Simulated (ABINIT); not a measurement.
## Geometry relaxation of AlRu (part 2 of 2)

Continued. System: AlRu (Pm-3m, 2 atoms in the cell). Method: Kohn-Sham DFT of a periodic cell, PBE with D3, unnamed-code PAW PBE default generated set, frozen core, no spin polarisation (ABINIT 10.8.3); cutoff 419.06 eV, 7×7×7 k-mesh, fermi-dirac of 0.05 eV. The structure derives from an entry of the Crystallography Open Database.

Geometry of the input (Å; fractional positions):
```
2.9916  0.0000  0.0000
0.0000  2.9916  0.0000
0.0000  0.0000  2.9916
Ru 0.5000  0.5000  0.5000
Al 0.0000  0.0000  0.0000
```

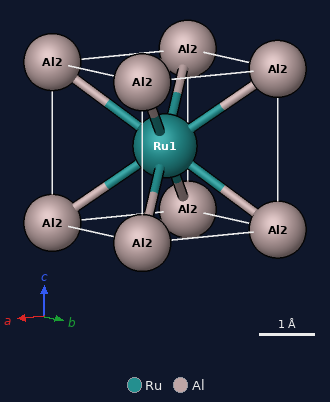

**Figure 1.** The geometry at step 2 of the log (ball-and-stick view of the cell of the calculation, seen at an oblique angle; atoms are numbered from 1 in the order of the input).

**The program's output, continued**
```
--- !ResultsGS
iteration_state: {dtset: 1, itime: 2, icycle: 1, }
comment   : Summary of ground state results
lattice_vectors:
- [  5.6308049,   0.0000000,   0.0000000, ]
- [  0.0000000,   5.6308049,   0.0000000, ]
- [  0.0000000,   0.0000000,   5.6308049, ]
lattice_lengths: [   5.63080,    5.63080,    5.63080, ]
lattice_angles: [ 90.000,  90.000,  90.000, ] # degrees, (23, 13, 12)
lattice_volume:   1.7853010E+02
convergence: {deltae:  2.913E-12, res2:  1.424E-11, residm:  4.404E-06, diffor: null, }
etotal    :  -9.78619817E+01
entropy   :   0.00000000E+00
fermie    :   3.59958183E-01
cartesian_stress_tensor: # hartree/bohr^3
- [  4.95865947E-05,   0.00000000E+00,   0.00000000E+00, ]
- [  0.00000000E+00,   4.95865947E-05,   0.00000000E+00, ]
- [  0.00000000E+00,   0.00000000E+00,   4.95865947E-05, ]
pressure_GPa:  -1.4589E+00
xred      :
- [  5.0000E-01,   5.0000E-01,   5.0000E-01, Ru]
- [  0.0000E+00,   0.0000E+00,   0.0000E+00, Al]
cartesian_forces: # hartree/bohr
- [ -0.00000000E+00,  -0.00000000E+00,  -0.00000000E+00, ]
- [ -0.00000000E+00,  -0.00000000E+00,  -0.00000000E+00, ]
force_length_stats: {min:   0.00000000E+00, max:   0.00000000E+00, mean:   0.00000000E+00, }
...

 Integrated electronic density in atomic spheres:
 ------------------------------------------------
 Atom  Sphere_radius  Integrated_density
    1        2.63806         15.38061511
    2        2.63806          2.68499287

---OUTPUT-----------------------------------------------------------------------

 Cartesian coordinates (xcart) [bohr]
  2.81540246901916E+00  2.81540246901916E+00  2.81540246901915E+00
  0.00000000000000E+00  0.00000000000000E+00  0.00000000000000E+00
 Reduced coordinates (xred)
  5.00000000000000E-01  5.00000000000000E-01  5.00000000000000E-01
  0.00000000000000E+00  0.00000000000000E+00  0.00000000000000E+00
 Cartesian forces (fcart) [Ha/bohr]; max,rms= 0.00000E+00 0.00000E+00 (free atoms)
 -0.00000000000000E+00 -0.00000000000000E+00 -0.00000000000000E+00
 -0.00000000000000E+00 -0.00000000000000E+00 -0.00000000000000E+00
 Gradient of E wrt nuclear positions in reduced coordinates (gred)
  0.00000000000000E+00  0.00000000000000E+00  0.00000000000000E+00
  0.00000000000000E+00  0.00000000000000E+00  0.00000000000000E+00
 Scale of Primitive Cell (acell) [bohr]
  5.63080493803831E+00  5.63080493803831E+00  5.63080493803831E+00
 Real space primitive translations (rprimd) [bohr]
  5.63080493803831E+00  0.00000000000000E+00  0.00000000000000E+00
  0.00000000000000E+00  5.63080493803831E+00  0.00000000000000E+00
  0.00000000000000E+00  0.00000000000000E+00  5.63080493803831E+00
 Unitary Cell Volume (ucvol) [Bohr^3]=  1.78530100065499E+02
 Angles (23,13,12)= [degrees]
  9.00000000000000E+01  9.00000000000000E+01  9.00000000000000E+01
 Lengths [Bohr]
  5.63080493803831E+00  5.63080493803831E+00  5.63080493803831E+00
 Stress tensor in cartesian coordinates (strten) [Ha/bohr^3]
  4.95865946508849E-05  0.00000000000000E+00  0.00000000000000E+00
  0.00000000000000E+00  4.95865946508987E-05  0.00000000000000E+00
  0.00000000000000E+00  0.00000000000000E+00  4.95865946509369E-05
 Total energy (etotal) [Ha]= -9.78619816640779E+01

 Difference of energy with previous step (new-old):
           Absolute (Ha)=-1.96912E-04
           Relative     =-2.01214E-06

--- Iteration: ( 3/50) Internal Cycle: (1/1)
--------------------------------------------------------------------------------

---SELF-CONSISTENT-FIELD CONVERGENCE--------------------------------------------

--- !BeginCycle
iteration_state: {dtset: 1, itime: 3, icycle: 1, }
solver: {iscf: 17, nstep: 80, nline: 4, wfoptalg: 10, }
tolerances: {tolvrs: 1.00E-10, }
...

     iter   Etot(hartree)      deltaE(h)  residm     nres2
 ETOT  1  -97.863840940304    -9.786E+01 2.306E-03 4.517E-01
 ETOT  2  -97.863620461838     2.205E-04 1.183E-05 4.886E-01
 ETOT  3  -97.862005140504     1.615E-03 1.416E-04 4.340E-03
 ETOT  4  -97.862012672268    -7.532E-06 5.787E-06 1.829E-04
 ETOT  5  -97.862012203560     4.687E-07 6.094E-07 5.041E-06
 ETOT  6  -97.862012173894     2.967E-08 1.963E-06 3.582E-07
 ETOT  7  -97.862012172082     1.812E-09 3.139E-07 3.366E-09
 ETOT  8  -97.862012172088    -5.613E-12 8.902E-07 1.836E-10
 ETOT  9  -97.862012172087     5.542E-13 1.523E-07 4.762E-12

 At SCF step    9       nres2   =  4.76E-12 < tolvrs=  1.00E-10 =>converged.

 Cartesian components of stress tensor (hartree/bohr^3)
  sigma(1 1)= -1.30761075E-06  sigma(3 2)=  0.00000000E+00
  sigma(2 2)= -1.30761075E-06  sigma(3 1)=  0.00000000E+00
  sigma(3 3)= -1.30761075E-06  sigma(2 1)=  0.00000000E+00

--- !ResultsGS
iteration_state: {dtset: 1, itime: 3, icycle: 1, }
comment   : Summary of ground state results
lattice_vectors:
- [  5.6176287,   0.0000000,   0.0000000, ]
- [  0.0000000,   5.6176287,   0.0000000, ]
- [  0.0000000,   0.0000000,   5.6176287, ]
lattice_lengths: [   5.61763,    5.61763,    5.61763, ]
lattice_angles: [ 90.000,  90.000,  90.000, ] # degrees, (23, 13, 12)
lattice_volume:   1.7727974E+02
convergence: {deltae:  5.542E-13, res2:  4.762E-12, residm:  1.523E-07, diffor: null, }
etotal    :  -9.78620122E+01
entropy   :   0.00000000E+00
fermie    :   3.63379122E-01
cartesian_stress_tensor: # hartree/bohr^3
- [ -1.30761075E-06,   0.00000000E+00,   0.00000000E+00, ]
- [  0.00000000E+00,  -1.30761075E-06,   0.00000000E+00, ]
- [  0.00000000E+00,   0.00000000E+00,  -1.30761075E-06, ]
pressure_GPa:   3.8471E-02
xred      :
- [  5.0000E-01,   5.0000E-01,   5.0000E-01, Ru]
- [  0.0000E+00,   0.0000E+00,   0.0000E+00, Al]
cartesian_forces: # hartree/bohr
- [ -0.00000000E+00,  -0.00000000E+00,  -0.00000000E+00, ]
- [ -0.00000000E+00,  -0.00000000E+00,  -0.00000000E+00, ]
force_length_stats: {min:   0.00000000E+00, max:   0.00000000E+00, mean:   0.00000000E+00, }
...

 Integrated electronic density in atomic spheres:
 ------------------------------------------------
 Atom  Sphere_radius  Integrated_density
    1        2.63806         15.40980977
    2        2.63806          2.71956141

---OUTPUT-----------------------------------------------------------------------

 Cartesian coordinates (xcart) [bohr]
  2.80881436957033E+00  2.80881436957033E+00  2.80881436957033E+00
  0.00000000000000E+00  0.00000000000000E+00  0.00000000000000E+00
 Reduced coordinates (xred)
  5.00000000000000E-01  5.00000000000000E-01  5.00000000000000E-01
  0.00000000000000E+00  0.00000000000000E+00  0.00000000000000E+00
 Cartesian forces (fcart) [Ha/bohr]; max,rms= 0.00000E+00 0.00000E+00 (free atoms)
 -0.00000000000000E+00 -0.00000000000000E+00 -0.00000000000000E+00
 -0.00000000000000E+00 -0.00000000000000E+00 -0.00000000000000E+00
 Gradient of E wrt nuclear positions in reduced coordinates (gred)
  0.00000000000000E+00  0.00000000000000E+00  0.00000000000000E+00
  0.00000000000000E+00  0.00000000000000E+00  0.00000000000000E+00
 Scale of Primitive Cell (acell) [bohr]
  5.61762873914066E+00  5.61762873914066E+00  5.61762873914066E+00
 Real space primitive translations (rprimd) [bohr]
  5.61762873914066E+00  0.00000000000000E+00  0.00000000000000E+00
  0.00000000000000E+00  5.61762873914066E+00  0.00000000000000E+00
  0.00000000000000E+00  0.00000000000000E+00  5.61762873914066E+00
 Unitary Cell Volume (ucvol) [Bohr^3]=  1.77279738233933E+02
 Angles (23,13,12)= [degrees]
  9.00000000000000E+01  9.00000000000000E+01  9.00000000000000E+01
 Lengths [Bohr]
  5.61762873914066E+00  5.61762873914066E+00  5.61762873914066E+00
 Stress tensor in cartesian coordinates (strten) [Ha/bohr^3]
 -1.30761074864510E-06  0.00000000000000E+00  0.00000000000000E+00
  0.00000000000000E+00 -1.30761074865204E-06  0.00000000000000E+00
  0.00000000000000E+00  0.00000000000000E+00 -1.30761074870756E-06
 Total energy (etotal) [Ha]= -9.78620121720873E+01

 Difference of energy with previous step (new-old):
           Absolute (Ha)=-3.05080E-05
           Relative     =-3.11745E-07

--- Iteration: ( 4/50) Internal Cycle: (1/1)
--------------------------------------------------------------------------------

---SELF-CONSISTENT-FIELD CONVERGENCE--------------------------------------------

--- !BeginCycle
iteration_state: {dtset: 1, itime: 4, icycle: 1, }
solver: {iscf: 17, nstep: 80, nline: 4, wfoptalg: 10, }
tolerances: {tolvrs: 1.00E-10, }
...

     iter   Etot(hartree)      deltaE(h)  residm     nres2
 ETOT  1  -97.862013407282    -9.786E+01 2.550E-07 3.076E-04
 ETOT  2  -97.862013324621     8.266E-08 4.156E-08 3.408E-04
 ETOT  3  -97.862012188951     1.136E-06 1.121E-07 3.581E-06
 ETOT  4  -97.862012192603    -3.652E-09 5.094E-08 9.070E-08
 ETOT  5  -97.862012192388     2.149E-10 3.215E-08 2.328E-09
 ETOT  6  -97.862012192371     1.684E-11 3.181E-08 2.353E-10
 ETOT  7  -97.862012192370     1.108E-12 2.515E-08 3.311E-12

 At SCF step    7       nres2   =  3.31E-12 < tolvrs=  1.00E-10 =>converged.

 Cartesian components of stress tensor (hartree/bohr^3)
  sigma(1 1)=  1.74253933E-08  sigma(3 2)=  0.00000000E+00
  sigma(2 2)=  1.74253933E-08  sigma(3 1)=  0.00000000E+00
  sigma(3 3)=  1.74253933E-08  sigma(2 1)=  0.00000000E+00

--- !ResultsGS
iteration_state: {dtset: 1, itime: 4, icycle: 1, }
comment   : Summary of ground state results
lattice_vectors:
- [  5.6179650,   0.0000000,   0.0000000, ]
- [  0.0000000,   5.6179650,   0.0000000, ]
- [  0.0000000,   0.0000000,   5.6179650, ]
lattice_lengths: [   5.61796,    5.61796,    5.61796, ]
lattice_angles: [ 90.000,  90.000,  90.000, ] # degrees, (23, 13, 12)
lattice_volume:   1.7731157E+02
convergence: {deltae:  1.108E-12, res2:  3.311E-12, residm:  2.515E-08, diffor: null, }
etotal    :  -9.78620122E+01
entropy   :   0.00000000E+00
fermie    :   3.63291426E-01
cartesian_stress_tensor: # hartree/bohr^3
- [  1.74253933E-08,   0.00000000E+00,   0.00000000E+00, ]
- [  0.00000000E+00,   1.74253933E-08,   0.00000000E+00, ]
- [  0.00000000E+00,   0.00000000E+00,   1.74253933E-08, ]
pressure_GPa:  -5.1267E-04
xred      :
- [  5.0000E-01,   5.0000E-01,   5.0000E-01, Ru]
- [  0.0000E+00,   0.0000E+00,   0.0000E+00, Al]
cartesian_forces: # hartree/bohr
- [ -0.00000000E+00,  -0.00000000E+00,  -0.00000000E+00, ]
- [ -0.00000000E+00,  -0.00000000E+00,  -0.00000000E+00, ]
force_length_stats: {min:   0.00000000E+00, max:   0.00000000E+00, mean:   0.00000000E+00, }
...

 Integrated electronic density in atomic spheres:
 ------------------------------------------------
 Atom  Sphere_radius  Integrated_density
    1        2.63806         15.40995103
    2        2.63806          2.71950403

---OUTPUT-----------------------------------------------------------------------

 Cartesian coordinates (xcart) [bohr]
  2.80898248055755E+00  2.80898248055755E+00  2.80898248055755E+00
  0.00000000000000E+00  0.00000000000000E+00  0.00000000000000E+00
 Reduced coordinates (xred)
  5.00000000000000E-01  5.00000000000000E-01  5.00000000000000E-01
  0.00000000000000E+00  0.00000000000000E+00  0.00000000000000E+00
 Cartesian forces (fcart) [Ha/bohr]; max,rms= 0.00000E+00 0.00000E+00 (free atoms)
 -0.00000000000000E+00 -0.00000000000000E+00 -0.00000000000000E+00
 -0.00000000000000E+00 -0.00000000000000E+00 -0.00000000000000E+00
 Gradient of E wrt nuclear positions in reduced coordinates (gred)
  0.00000000000000E+00  0.00000000000000E+00  0.00000000000000E+00
  0.00000000000000E+00  0.00000000000000E+00  0.00000000000000E+00
 Scale of Primitive Cell (acell) [bohr]
  5.61796496111510E+00  5.61796496111510E+00  5.61796496111511E+00
 Real space primitive translations (rprimd) [bohr]
  5.61796496111510E+00  0.00000000000000E+00  0.00000000000000E+00
  0.00000000000000E+00  5.61796496111510E+00  0.00000000000000E+00
  0.00000000000000E+00  0.00000000000000E+00  5.61796496111511E+00
 Unitary Cell Volume (ucvol) [Bohr^3]=  1.77311571368826E+02
 Angles (23,13,12)= [degrees]
  9.00000000000000E+01  9.00000000000000E+01  9.00000000000000E+01
 Lengths [Bohr]
  5.61796496111510E+00  5.61796496111510E+00  5.61796496111511E+00
 Stress tensor in cartesian coordinates (strten) [Ha/bohr^3]
  1.74253932880286E-08  0.00000000000000E+00  0.00000000000000E+00
  0.00000000000000E+00  1.74253933123147E-08  0.00000000000000E+00
  0.00000000000000E+00  0.00000000000000E+00  1.74253932984370E-08
 Total energy (etotal) [Ha]= -9.78620121923703E+01

 Difference of energy with previous step (new-old):
           Absolute (Ha)=-2.02830E-08
           Relative     =-2.07261E-10

 At Broyd/MD step   4, gradients are converged :
  max grad (force/stress) = 1.7425E-06 < tolmxf= 2.0000E-05 ha/bohr (free atoms)

================================================================================

 ----iterations are completed or convergence reached----

 Mean square residual over all n,k,spin=   93.103E-12; max=  25.150E-09
 reduced coordinates (array xred) for    2 atoms
       0.500000000000      0.500000000000      0.500000000000
       0.000000000000      0.000000000000      0.000000000000
 rms dE/dt=  0.0000E+00; max dE/dt=  0.0000E+00; dE/dt below (all hartree)
    1       0.000000000000      0.000000000000      0.000000000000
    2       0.000000000000      0.000000000000      0.000000000000

 cartesian coordinates (angstrom) at end:
    1      1.48644951352841     1.48644951352841     1.48644951352841
    2      0.00000000000000     0.00000000000000     0.00000000000000

 cartesian forces (hartree/bohr) at end:
    1     -0.00000000000000    -0.00000000000000    -0.00000000000000
    2     -0.00000000000000    -0.00000000000000    -0.00000000000000
 frms,max,avg= 0.0000000E+00 0.0000000E+00   0.000E+00  0.000E+00  0.000E+00 h/b

 cartesian forces (eV/Angstrom) at end:
    1     -0.00000000000000    -0.00000000000000    -0.00000000000000
    2     -0.00000000000000    -0.00000000000000    -0.00000000000000
 frms,max,avg= 0.0000000E+00 0.0000000E+00   0.000E+00  0.000E+00  0.000E+00 e/A
 length scales=  5.617964961115  5.617964961115  5.617964961115 bohr
              =  2.972899027057  2.972899027057  2.972899027057 angstroms
 Fermi (or HOMO) energy (hartree) =   0.36329   Average Vxc (hartree)=  -0.45776
 Eigenvalues (hartree) for nkpt=  20  k points:
 kpt#   1, nband= 14, wtk=  0.00292, kpt=  0.0000  0.0000  0.0000 (reduced coord)
  -2.27631   -1.17203   -1.17203   -1.17203    0.00279    0.22714    0.22714    0.36904
   0.36904    0.36904    0.58878    0.58878    0.58878    0.76769
      occupation numbers for kpt#   1
   2.00000    2.00000    2.00000    2.00000    2.00000    2.00000    2.00000    0.08387
   0.08387    0.08387    0.00000    0.00000    0.00000    0.00000
 prteigrs : prtvol=0 or 1, do not print more k-points.

--- !EnergyTerms
iteration_state     : {dtset: 1, itime: 4, icycle: 1, }
comment             : Components of total free energy in Hartree
kinetic             :  2.00082002168601E+01
hartree             :  2.32671606213616E+01
xc                  : -8.55109307506771E+00
Ewald energy        : -7.37695669982010E+01
psp_core            :  4.63640704736705E+00
local_psp           : -7.00665315166893E+01
PAW spherical_terms :  6.64479086597733E+00
VdWaals_dft_d       : -3.07423272061850E-02
internal            : -9.78613751655980E+01
'-kT*entropy'       : -6.36810556557731E-04
total_energy        : -9.78620119761546E+01
total_energy_eV     : -2.66296100669196E+03
...

--- !EnergyTermsDC
iteration_state     : {dtset: 1, itime: 4, icycle: 1, }
comment             : '"Double-counting" decomposition of free energy'
band_energy         : -8.79910616283253E+00
Ewald energy        : -7.37695669982010E+01
psp_core            :  4.63640704736705E+00
xc_dc               : -2.18467916014159E+01
PAW spherical_terms :  1.94842466047481E+00
VdWaals_dft_d       : -3.07423272061850E-02
internal            : -9.78613753818137E+01
'-kT*entropy'       : -6.36810556557731E-04
total_energy_dc     : -9.78620121923703E+01
total_energy_dc_eV  : -2.66296101257549E+03
...

--- !EnergyTermsWithPAWCore
iteration_state     : {dtset: 1, itime: 4, icycle: 1, }
comment             : 'Components of total free energy, including PAW core contributions'
Total energy        : -4.67050914593621E+03
Total energy DC     : -4.67050914615242E+03
Total energy (eV)   : -1.27091028335457E+05
Total energy DC (eV): -1.27091028341340E+05
...

 Cartesian components of stress tensor (hartree/bohr^3)
  sigma(1 1)=  1.74253933E-08  sigma(3 2)=  0.00000000E+00
  sigma(2 2)=  1.74253933E-08  sigma(3 1)=  0.00000000E+00
  sigma(3 3)=  1.74253933E-08  sigma(2 1)=  0.00000000E+00

-Cartesian components of stress tensor (GPa)         [Pressure= -5.1267E-04 GPa]
- sigma(1 1)=  5.12672770E-04  sigma(3 2)=  0.00000000E+00
- sigma(2 2)=  5.12672771E-04  sigma(3 1)=  0.00000000E+00
- sigma(3 3)=  5.12672771E-04  sigma(2 1)=  0.00000000E+00

== END DATASET(S) ==============================================================
================================================================================

 -outvars: echo values of variables after computation  --------
            acell      5.6179649611E+00  5.6179649611E+00  5.6179649611E+00 Bohr
           etotal     -9.7862012192E+01
            fcart     -0.0000000000E+00 -0.0000000000E+00 -0.0000000000E+00
                      -0.0000000000E+00 -0.0000000000E+00 -0.0000000000E+00
           strten      1.7425393288E-08  1.7425393312E-08  1.7425393298E-08
                       0.0000000000E+00  0.0000000000E+00  0.0000000000E+00
           xangst      1.4864495135E+00  1.4864495135E+00  1.4864495135E+00
                       0.0000000000E+00  0.0000000000E+00  0.0000000000E+00
             xred      5.0000000000E-01  5.0000000000E-01  5.0000000000E-01
                       0.0000000000E+00  0.0000000000E+00  0.0000000000E+00
 Calculation completed.
```

**Trajectory as extended XYZ (Å, eV, eV/Å), 4 frames, from step=0 to step=3**
```
2
Lattice="2.9916 0.0000 0.0000 0.0000 2.9916 0.0000 0.0000 0.0000 2.9916" Properties=species:S:1:pos:R:3:forces:R:3 step=0 energy=-2662.95482
Ru    1.4958    1.4958    1.4958    0.0000   0.0000   0.0000
Al    0.0000    0.0000    0.0000    0.0000   0.0000   0.0000
2
Lattice="2.9797 0.0000 0.0000 0.0000 2.9797 0.0000 0.0000 0.0000 2.9797" Properties=species:S:1:pos:R:3:forces:R:3 step=1 energy=-2662.96018
Ru    1.4898    1.4898    1.4898    0.0000   0.0000   0.0000
Al    0.0000    0.0000    0.0000    0.0000   0.0000   0.0000
2
Lattice="2.9727 0.0000 0.0000 0.0000 2.9727 0.0000 0.0000 0.0000 2.9727" Properties=species:S:1:pos:R:3:forces:R:3 step=2 energy=-2662.96101
Ru    1.4864    1.4864    1.4864    0.0000   0.0000   0.0000
Al    0.0000    0.0000    0.0000    0.0000   0.0000   0.0000
2
Lattice="2.9729 0.0000 0.0000 0.0000 2.9729 0.0000 0.0000 0.0000 2.9729" Properties=species:S:1:pos:R:3:forces:R:3 step=3 energy=-2662.96101
Ru    1.4865    1.4865    1.4865    0.0000   0.0000   0.0000
Al    0.0000    0.0000    0.0000    0.0000   0.0000   0.0000
```

**Key numbers**

| quantity | value |
| --- | --- |
| outcome | converged |
| space group (tolerance 0.01 Å) | Pm-3m (221) |
| electrons treated | 19 |
| free energy | −2662.9610 eV |
| Fermi energy | 9.886 eV |
| gap on the k-point mesh | none (metallic) |
| pressure | 0.00 GPa |
| final volume | 26.27 Å³ |
| largest force (length of the vector) at the end | under 0.001 eV/Å |
| final cell | a = 2.973 Å, b = 2.973 Å, c = 2.973 Å, α = 90.00°, β = 90.00°, γ = 90.00° |
| hardware | 1 thread of Arm Neoverse N1, 24 GiB of memory available, shared host |
